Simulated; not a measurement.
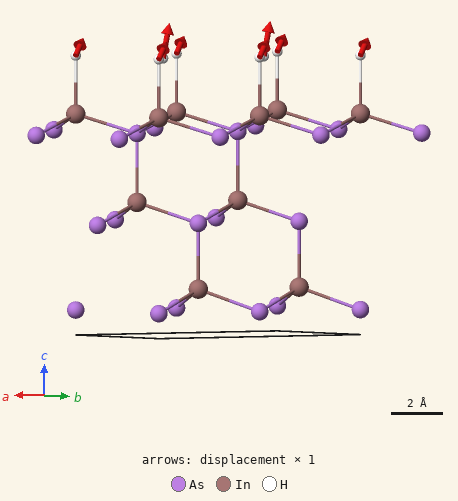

This is a constrained relaxation of a slab of composition In3As3H2 (cut from the F-43m phase). The starting structure is drawn; red arrows show the displacements, at their true length.

A ball-and-stick model of the 2 × 1 repeat of the cell, outlined in the plane, without the vacuum, seen from a free direction.

Case: H2 put at a top In site. The slab is the (1 1 1) face of InAs with H2 on it. 3 atoms are held fixed.

Level of theory: DFT PBEsol, scalar-relativistic, plane waves, PAW.

Input
```yaml
crystal:
  lattice:
    - [4.304488435, 0.0, 0.0]
    - [-2.1522442175, 3.727796335, 0.0]
    - [0.0, 0.0, 26.9078502021]
  atoms:
    - { symbol: As, position: [0.0, 0.0, 0.3158929434] }
    - { symbol: In, position: [0.3333333333, 0.6666666667, 0.3485469836] }
    - { symbol: As, position: [0.3333333333, 0.6666666667, 0.4465091042] }
    - { symbol: In, position: [0.6666666667, 0.3333333333, 0.4769106334] }
    - { symbol: As, position: [0.6666666667, 0.3333333333, 0.579500937] }
    - { symbol: In, position: [0.0, 0.0, 0.6075494788] }
    - { symbol: H, position: [0.0, 0.0, 0.6945129479] }
    - { symbol: H, position: [-0.179958431, -0.1678872464, 0.6945129479] }
basis:
  ecutwfc: 420
kpoints:
  mp_grid: { grid: [9, 9, 1] }
hamiltonian:
  xc: pbesol
scf:
  occupations: { method: gaussian, width: 0.1 }
output:
  forces: true
  eigenvalues: true
  write_density: true
  write_potential: true
  elf: true
  volumetric_format: npy
relax:
  adjacent_minimum: "off"
  f_tol: 0.03
  max_steps: 70
  constraints: [{ sites: [0, 1, 2] }]
efield:
  axis: 3
  dipole_correction: true
  ramp_width: 0.04
```

Run as
```bash
dft run input.yaml --threads 4 --pin off --max-ram 10240MiB --backend cpu --events-out ev --progress --plain --runs-dir out
```

Which element moves most?

Hydrogen: up to 1.44 Å, against 0.02 Å for indium.

What happened in the run?

After 18 accepted moves (21 points after the start) the energy has fallen by 0.259 eV per cell of the calculation. Largest force component left free by the constraints: 0.67 eV/Å at the start, 0.0085 eV/Å at the end. The line search rejected the trial steps at points 12, 17 of the run, counted from 0. 1 step only repeated the SCF at the same geometry. The forces were under the threshold at step 9 (counted from 0), but the run went on from there. The atom that moves furthest is H8 (1.44 Å at 12° to the normal (+c side)). Largest moves by element: H 1.44 Å, In 0.02 Å, As 0.02 Å. The cell doesn't change. Near-neighbour distances that change, for instance: In6–H7 2.340 → 3.123 Å, H7–H8 0.750 → 0.762 Å, In4–As5 2.760 → 2.755 Å. Cost: 11 min on 4 threads of Arm Neoverse V2 (shared host), peak memory 1.4 GiB.

Limits of the set-up: the periodic images lie only 4.3 Å apart, so the values are limited by the cell's size.
